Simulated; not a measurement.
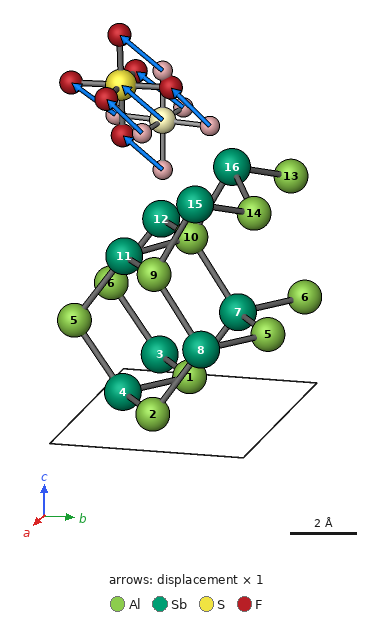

A constrained relaxation of a slab of composition Al8Sb8SF6 (cut from the F-43m phase). The starting structure is drawn faded, the final one solid; blue arrows show the displacements, at their true length.

A ball-and-stick model of the cell of the calculation, outlined in the plane, without the vacuum (origin shifted), seen slightly off an axis.

Case: 1 SF6 a cell, upright, over a hollow Sb-Al-Sb site. The slab is the (1 1 0) face of AlSb with SF6 on it. 8 atoms are held fixed.

All numbers below come from DFT PBE+D3(BJ), scalar-relativistic, plane waves, PAW. Settings: plane-wave cutoff 420 eV; k-point mesh 2 × 3 × 1; occupations gaussian; smearing width 0.05 eV; no spin polarisation; dipole correction; atoms relaxed in a fixed cell; force threshold 0.04 eV/Å; at most 100 steps.

Q: Describe the change and its energy.

A: After 16 accepted moves (17 points after the start) the energy has fallen by 2.316 eV per cell of the calculation. The largest force component left free by the constraints goes from 2.1 to 0.024 eV/Å. The line search rejected the trial step at point 9 of the run, counted from 0. An F atom moves most: 1.84 Å at 56° to the normal (+c side). By element the largest moves are F 1.84 Å, S 1.68 Å, Sb 0.01 Å, Al 0.01 Å. The cell stays as it was. Among the contacts that change: F–S 1.580 → 1.614 Å, Al–Sb 2.651 → 2.646 Å, Al–Sb 2.682 → 2.678 Å, Al–Sb 2.729 → 2.733 Å.

Limits of the set-up: the periodic images lie only 6.1 Å apart, so the values are limited by the cell's size.

Run time: the PBE+D3(BJ) relaxation behind this (23 atoms in its input) needed 9.8 min of wall time on 4 threads of Arm Neoverse V2, with a peak memory of 2.9 GiB. The command was `dft run input.yaml --threads 4 --pin off --max-ram 10240MiB --backend cpu --events-out ev --progress --plain --runs-dir out`. The host was shared with other jobs. The program was a development build.
